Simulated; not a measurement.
## Cu12Cl: geometry relaxation (part 1 of 3)

Cu12Cl (slab, 13 atoms in the cell), computed with DFT PBE, scalar-relativistic, plane waves, PAW, PAW set soft_1, no spin polarisation.

The structure derives from an entry of the Crystallography Open Database. The input holds or restrains some coordinates. Figures and captions count atoms from 1; the log counts them from 0 in places.

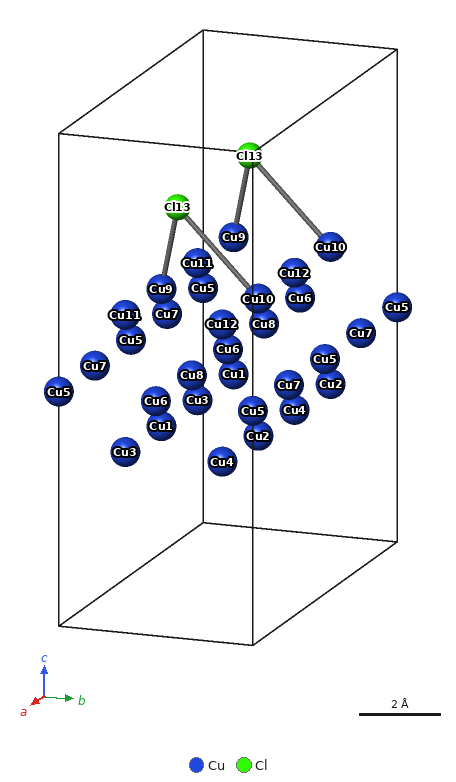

Fig. 1: The structure as given in the input (ball-and-stick view of the 2 × 1 repeat of the cell, with the vacuum cut short, seen slightly off an axis; atoms are numbered from 1 in the order of the input). An atom can appear more than once, as a periodic image.

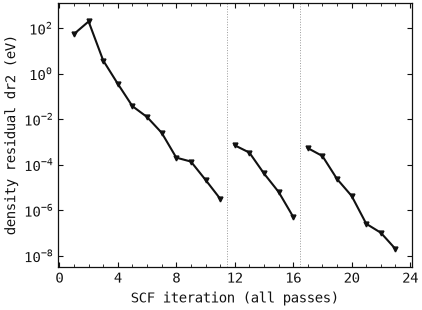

Fig. 2: Convergence of the self-consistent field: density residual dr2 against the SCF iteration. The dotted lines part the SCF passes of the relaxation: geometry steps, rejected trials and re-solves on a re-selected basis. The passes take 11, 5 and 7 iterations.

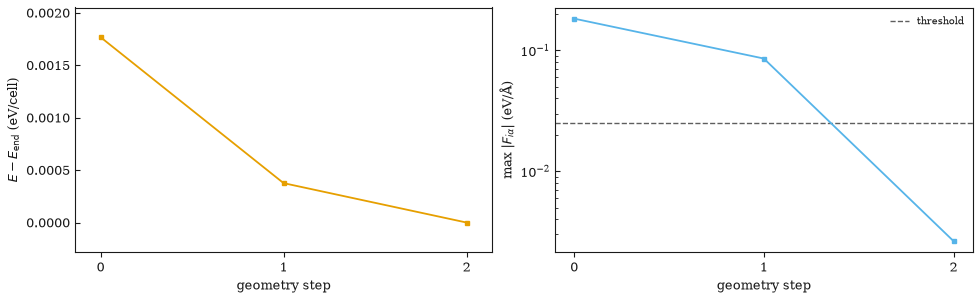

Fig. 3: Progress of the restrained relaxation, step by step (the first geometry is step 0 here and step 1 in the log).

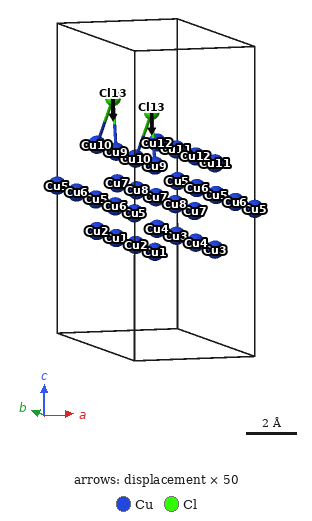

Fig. 4: The starting structure with the displacements as black arrows, magnified 50 times (ball-and-stick view of the 1 × 2 repeat of the cell, with the vacuum cut short, seen slightly off an axis). After 2 geometry steps the energy has fallen by 1.8 meV per cell of the calculation. Largest force component left free by the constraints: 0.18 eV/Å at the start, 0.0026 eV/Å at the end. Cl13 moves most: 0.019 Å. Cu stays in place. The lattice vectors keep their values. Distances before and after: Cu9–Cl13 2.186 → 2.167 Å, Cu10–Cl13 3.028 → 3.014 Å. (Atoms are counted from 1 in the order of the input.)

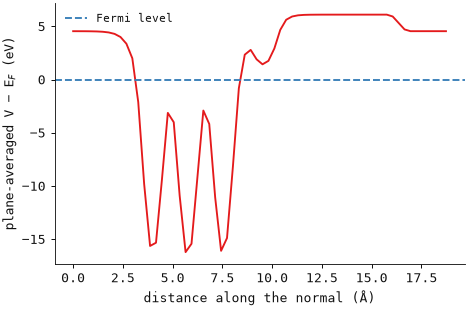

Fig. 5: Plane average of the electrostatic potential energy of an electron across the cell, from the Fermi level. The vacuum level lies 6.10 eV above the Fermi level on the upper side and 4.55 eV on the lower.

These pictures come from the run below.

## Input
```yaml
crystal:
  lattice:
    - [5.1319544654, 0.0, 0.0]
    - [0.0, 5.1319544654, 0.0]
    - [0.0, 0.0, 19.027931415]
  atoms:
    - { symbol: Cu, position: [0.25, 0.25, 0.2102172807] }
    - { symbol: Cu, position: [0.25, 0.75, 0.2102172807] }
    - { symbol: Cu, position: [0.75, 0.25, 0.2102172807] }
    - { symbol: Cu, position: [0.75, 0.75, 0.2102172807] }
    - { symbol: Cu, position: [0.0, 0.0, 0.3029241254] }
    - { symbol: Cu, position: [0.0, 0.5, 0.3029241254] }
    - { symbol: Cu, position: [0.5, 0.0, 0.3029241254] }
    - { symbol: Cu, position: [0.5, 0.5, 0.3029241254] }
    - { symbol: Cu, position: [0.25, 0.25, 0.3956253179] }
    - { symbol: Cu, position: [0.25, 0.75, 0.3956253179] }
    - { symbol: Cu, position: [0.75, 0.25, 0.3956253179] }
    - { symbol: Cu, position: [0.75, 0.75, 0.3956253179] }
    - { symbol: Cl, position: [0.25, 0.3333333333, 0.5082741955] }
basis:
  ecutwfc: 420
kpoints:
  mp_grid: { grid: [5, 5, 1] }
hamiltonian:
  xc: pbe
  pseudopotentials: { kind: paw, paw: { folder: soft_1 } }
scf:
  occupations: { method: gaussian, width: 0.1 }
output:
  forces: true
  eigenvalues: true
relax:
  adjacent_minimum: "off"
  f_tol: 0.025
  max_steps: 16
  constraints:
    - { sites: [0, 1, 2, 3, 4, 5, 6, 7, 8, 9, 10, 11] }
    - { sites: [12], fix: xy }
efield:
  axis: 3
  dipole_correction: true
  ramp_width: 0.04
```

Run as:
```bash
dft run input.yaml --threads 8 --pin off --max-ram 22528MiB --backend cpu --events-out ev --progress --plain --runs-dir out
```

## Output
```
Engine: dft, aarch64-unknown-linux-gnu
Pseudopotentials: kind: paw
Pseudopotential: Cu, paw, valence charge 19, recommended cutoff 420 eV (normal), [file]
Pseudopotential: Cl, paw, valence charge 7, recommended cutoff 420 eV (normal), [file]
Functional definition: PBE
  parameter kappa = 0.804
  parameter beta = 0.06672455060314922
  exchange = pbe_x(kappa = kappa, mu = beta*pi^2/3)
  correlation = pbe_c(beta = beta)
Crystal: 13 atoms, lattice volume = 501.138 Å³
Basis set: ecut = 420 eV, 9751 PW (Γ), exchange–correlation on 72×72×256 points (8 copies of the dense FFT grid, shifted against one another)
Bands: 141, of which v1, the nominal top of the filled ones, is band 118 counted from 1 (117 counted from 0)
Symmetry: 2 space group operations
Space group: Pm (ITA 6), of the structure as read, at distance tolerance 7.9e-5 Å
k-points: 9 of 25 (time reversal used)
Non-local potential: Cu, projectors of the file, l = 0: 3, l = 1: 2, l = 2: 3, l = 3: 1
Non-local potential: Cl, projectors of the file, l = 0: 2, l = 1: 2, l = 2: 1
PAW form: soft (Blöchl's): semilocal exchange-correlation on the pseudo side does not see the compensation charge
PAW one-centre angular grid: Cu, 590 points (default); XC on 64 Gauss nodes
PAW one-centre angular grid: Cl, 110 points (default); XC on 64 Gauss nodes
Initial density: superposition of atomic densities (neutral atoms: chi_scale 0, normalization atom)
Initial wavefunctions: pseudopotential atomic-orbital guess
Functional: x = pbe(κ = 0.804, μ = 0.2195149727645171), c = pbe(β = 0.06672455060314922)
SCF iter   1: F=—  HF=-80588.047715 eV  |F-HF|=—  |Δ(HF+E_count)|=         —  Δρ=1.31e-1  dr2=5.46e1  ethr=3.10e-3  p=0.000 e·Å  D=2.10e-6 V/Å  ΔV_dip=-0.00 eV  dr2_dipole=4.91e-1  V_vac-E_F(+/−)=4.46/4.46 eV  ⟨swp⟩=9.0  Hψ=5718  notcnv=0  defer=32
efield: sawtooth ramp at fractional position 0.8392 (placed from the atoms, in the widest stretch of the axis that holds none; the zero of the levels goes with the place), width 0.0400; the density the first Hamiltonian is built on has a dipole p = 0.000 e·Å; the dipole correction subtracts the counter field D = 2.10e-6 V/Å, which shifts the + side's vacuum level by -0.00 eV against the − side's; the planar-averaged density in the ramp window peaks in size at 5.4e-5 e/Å³
preconditioner: auto → LDOS  [metal: Δε(μ)=0.047 eV  Ē_g=7.182 eV  σ=0.100 eV  W_gap=0.26  n_scr=110 (ndim 8)  ℏωp=19.6 eV  f_vac=0.612  D(μ)=3.80/eV (n_scr^D=6)  β→1.0]
SCF iter   2: F=—  HF=-80644.311905 eV  |F-HF|=—  |Δ(HF+E_count)|=    5.63e1  Δρ=2.62e-1  dr2=1.94e2  ethr=3.10e-3  p=-0.185 e·Å  D=-6.68e-2 V/Å  ΔV_dip=1.27 eV  dr2_dipole=7.98e-4  V_vac-E_F(+/−)=4.01/2.74 eV  ⟨swp⟩=4.0  Hψ=3668  notcnv=0  defer=147  recentre
SCF iter   3: F=—  HF=-80578.977716 eV  |F-HF|=—  |Δ(HF+E_count)|=    6.53e1  Δρ=3.29e-2  dr2=3.73e0  ethr=3.10e-3  p=-0.228 e·Å  D=-8.23e-2 V/Å  ΔV_dip=1.57 eV  dr2_dipole=4.46e-2  V_vac-E_F(+/−)=6.22/4.66 eV  ⟨swp⟩=4.0  Hψ=3576  notcnv=0  defer=153
SCF iter   4: F=—  HF=-80578.304299 eV  |F-HF|=—  |Δ(HF+E_count)|=   6.73e-1  Δρ=1.02e-2  dr2=3.52e-1  ethr=1.59e-3  p=-0.227 e·Å  D=-8.19e-2 V/Å  ΔV_dip=1.56 eV  dr2_dipole=1.25e-2  V_vac-E_F(+/−)=6.15/4.59 eV  ⟨swp⟩=2.0  Hψ=2096  notcnv=0  defer=155
SCF iter   5: F=—  HF=-80578.271188 eV  |F-HF|=—  |Δ(HF+E_count)|=   3.31e-2  Δρ=3.03e-3  dr2=3.68e-2  ethr=1.50e-4  p=-0.231 e·Å  D=-8.35e-2 V/Å  ΔV_dip=1.59 eV  dr2_dipole=2.37e-3  V_vac-E_F(+/−)=6.18/4.60 eV  ⟨swp⟩=2.0  Hψ=2352  notcnv=0  defer=157
SCF iter   6: F=—  HF=-80578.277105 eV  |F-HF|=—  |Δ(HF+E_count)|=   5.92e-3  Δρ=1.87e-3  dr2=1.23e-2  ethr=1.57e-5  p=-0.232 e·Å  D=-8.38e-2 V/Å  ΔV_dip=1.59 eV  dr2_dipole=5.78e-4  V_vac-E_F(+/−)=6.17/4.58 eV  ⟨swp⟩=2.0  Hψ=1722  notcnv=0  defer=157
SCF iter   7: F=—  HF=-80578.278342 eV  |F-HF|=—  |Δ(HF+E_count)|=   1.24e-3  Δρ=8.72e-4  dr2=2.50e-3  ethr=5.23e-6  p=-0.232 e·Å  D=-8.38e-2 V/Å  ΔV_dip=1.59 eV  dr2_dipole=1.89e-5  V_vac-E_F(+/−)=6.16/4.56 eV  ⟨swp⟩=2.0  Hψ=1698  notcnv=0  defer=157
SCF iter   8: F=—  HF=-80578.278654 eV  |F-HF|=—  |Δ(HF+E_count)|=   3.12e-4  Δρ=2.58e-4  dr2=2.02e-4  ethr=1.06e-6  p=-0.232 e·Å  D=-8.38e-2 V/Å  ΔV_dip=1.60 eV  dr2_dipole=2.25e-6  V_vac-E_F(+/−)=6.15/4.56 eV  ⟨swp⟩=2.0  Hψ=1727  notcnv=0  defer=157
SCF iter   9: F=—  HF=-80578.278749 eV  |F-HF|=—  |Δ(HF+E_count)|=   9.52e-5  Δρ=1.99e-4  dr2=1.36e-4  ethr=8.61e-8  p=-0.234 e·Å  D=-8.43e-2 V/Å  ΔV_dip=1.60 eV  dr2_dipole=9.03e-11  V_vac-E_F(+/−)=6.15/4.55 eV  ⟨swp⟩=3.8  Hψ=2687  notcnv=0  defer=157
SCF iter  10: F=—  HF=-80578.278748 eV  |F-HF|=—  |Δ(HF+E_count)|=   1.05e-6  Δρ=7.01e-5  dr2=2.14e-5  ethr=5.80e-8  p=-0.234 e·Å  D=-8.44e-2 V/Å  ΔV_dip=1.61 eV  dr2_dipole=1.95e-7  V_vac-E_F(+/−)=6.15/4.55 eV  ⟨swp⟩=2.0  Hψ=1595  notcnv=0  defer=157
SCF iter  11: F=-80578.278759 eV  HF=-80578.278756 eV  |F-HF|=2.60e-6  |Δ(HF+E_count)|=   7.73e-6  Δρ=3.13e-5  dr2=3.18e-6  ethr=6.65e-9  p=-0.234 e·Å  D=-8.45e-2 V/Å  ΔV_dip=1.61 eV  dr2_dipole=1.83e-9  V_vac-E_F(+/−)=6.15/4.55 eV  ⟨swp⟩=16.3  Hψ=6831  notcnv=0
WARN: efield: at this solve's end the planar-averaged density reaches 5.25e-5 e/Å³ inside the ramp window [0.7867, 0.9318] (bound 1e-5 e/Å³), and -5.12e-5 e/Å³ on another of its planes; by the running means of the window's planes the mean density over a ramp is at most 1.24e-5 e/Å³, which is held to the bound (the quickstart, § The vacuum guard, A window that rings); the window's nearer edge stands 5.30 Å from this solve's nearest atom along the axis. Its work functions, free energy, forces, stress, dipole, levels and responses can be off, and this figure does not tell by how much. A short vacuum, a low `basis.ecutwfc` or `basis.ecutrho_ratio` and negative occupations (`scf.occupations.method`) can put density there. See the manual's quickstart, § The vacuum guard
SCF 1 converged in 11 iterations: F = -80578.278759 eV  dr2 = 3.18e-6
  greatest PAW one-centre occupation: 1.000 electrons in one spin orbital (limit 2), on the Cu atom at site 10 (counted from 0), in its partial waves of l = 0
relax step   1: F+E_penalty+E_count = -80578.27875851 eV  Δ(F+E_penalty+E_count) = +0.000e0 eV  max|allowed force component| = 1.831e-1 eV/Å  Δτ_max = 0.0000 Å  (11 SCF iters, dr2 threshold 1.56e-5 eV, accepted)
Initial density: handed on by an earlier stage of this run
Initial wavefunctions: those handed on with the density
iter 1 solved again at ethr=3.02e-7 eV; its pass at ethr=3.10e-3 eV (dr2=7.09e-4 eV) is discarded
SCF iter   1: F=—  HF=-80578.280134 eV  |F-HF|=—  |Δ(HF+E_count)|=         —  Δρ=2.13e-4  dr2=7.04e-4  ethr=3.02e-7  p=-0.234 e·Å  D=-8.45e-2 V/Å  ΔV_dip=1.61 eV  dr2_dipole=2.81e-4  V_vac-E_F(+/−)=6.15/4.54 eV  ⟨swp⟩=2.0  Hψ=3626  notcnv=0  defer=49
efield: sawtooth ramp at fractional position 0.8392 (handed on by an earlier solve), width 0.0400; the density the first Hamiltonian is built on has a dipole p = -0.234 e·Å; the dipole correction subtracts the counter field D = -8.45e-2 V/Å, which shifts the + side's vacuum level by +1.61 eV against the − side's; the planar-averaged density in the ramp window peaks in size at 5.3e-5 e/Å³
preconditioner: auto → LDOS  [metal: Δε(μ)=0.095 eV  Ē_g=8.016 eV  σ=0.100 eV  W_gap=0.42  n_scr=110 (ndim 8)  ℏωp=19.6 eV  f_vac=0.616  D(μ)=3.82/eV (n_scr^D=6)  β→1.0]
SCF iter   2: F=—  HF=-80578.280224 eV  |F-HF|=—  |Δ(HF+E_count)|=   9.01e-5  Δρ=2.26e-4  dr2=3.37e-4  ethr=3.00e-7  p=-0.227 e·Å  D=-8.21e-2 V/Å  ΔV_dip=1.56 eV  dr2_dipole=6.63e-5  V_vac-E_F(+/−)=6.11/4.55 eV  ⟨swp⟩=2.3  Hψ=1885  notcnv=0  defer=49
SCF iter   3: F=—  HF=-80578.280157 eV  |F-HF|=—  |Δ(HF+E_count)|=   6.72e-5  Δρ=1.16e-4  dr2=4.08e-5  ethr=1.43e-7  p=-0.230 e·Å  D=-8.31e-2 V/Å  ΔV_dip=1.58 eV  dr2_dipole=1.63e-11  V_vac-E_F(+/−)=6.13/4.55 eV  ⟨swp⟩=2.1  Hψ=1951  notcnv=0  defer=49
SCF iter   4: F=—  HF=-80578.280151 eV  |F-HF|=—  |Δ(HF+E_count)|=   6.02e-6  Δρ=4.56e-5  dr2=6.33e-6  ethr=1.74e-8  p=-0.230 e·Å  D=-8.30e-2 V/Å  ΔV_dip=1.58 eV  dr2_dipole=1.07e-7  V_vac-E_F(+/−)=6.13/4.55 eV  ⟨swp⟩=2.8  Hψ=2056  notcnv=0  defer=49
SCF iter   5: F=-80578.280151 eV  HF=-80578.280151 eV  |F-HF|=3.65e-7  |Δ(HF+E_count)|=   7.54e-8  Δρ=1.36e-5  dr2=5.08e-7  ethr=8.91e-10  p=-0.230 e·Å  D=-8.30e-2 V/Å  ΔV_dip=1.58 eV  dr2_dipole=1.39e-9  V_vac-E_F(+/−)=6.13/4.55 eV  ⟨swp⟩=11.7  Hψ=5688  notcnv=0
WARN: efield: at this solve's end the planar-averaged density reaches 5.25e-5 e/Å³ inside the ramp window [0.7867, 0.9318] (bound 1e-5 e/Å³), and -5.12e-5 e/Å³ on another of its planes; by the running means of the window's planes the mean density over a ramp is at most 1.24e-5 e/Å³, which is held to the bound (the quickstart, § The vacuum guard, A window that rings); the window's nearer edge stands 5.30 Å from this solve's nearest atom along the axis. Its work functions, free energy, forces, stress, dipole, levels and responses can be off, and this figure does not tell by how much. A short vacuum, a low `basis.ecutwfc` or `basis.ecutrho_ratio` and negative occupations (`scf.occupations.method`) can put density there. See the manual's quickstart, § The vacuum guard
SCF 2 converged in 5 iterations: F = -80578.280151 eV  dr2 = 5.08e-7
relax step   2: F+E_penalty+E_count = -80578.28015125 eV  Δ(F+E_penalty+E_count) = -1.393e-3 eV  max|allowed force component| = 8.557e-2 eV/Å  Δτ_max = 0.0103 Å  (5 SCF iters, dr2 threshold 2.09e-6 eV, accepted)
```

Time and hardware: the PBE relaxation behind this (13 atoms in its input) took 62 s (wall time) on 8 threads of Arm Neoverse N1, with a peak memory of 2.7 GiB. The host was shared, so the time is rough. The program was a development build.
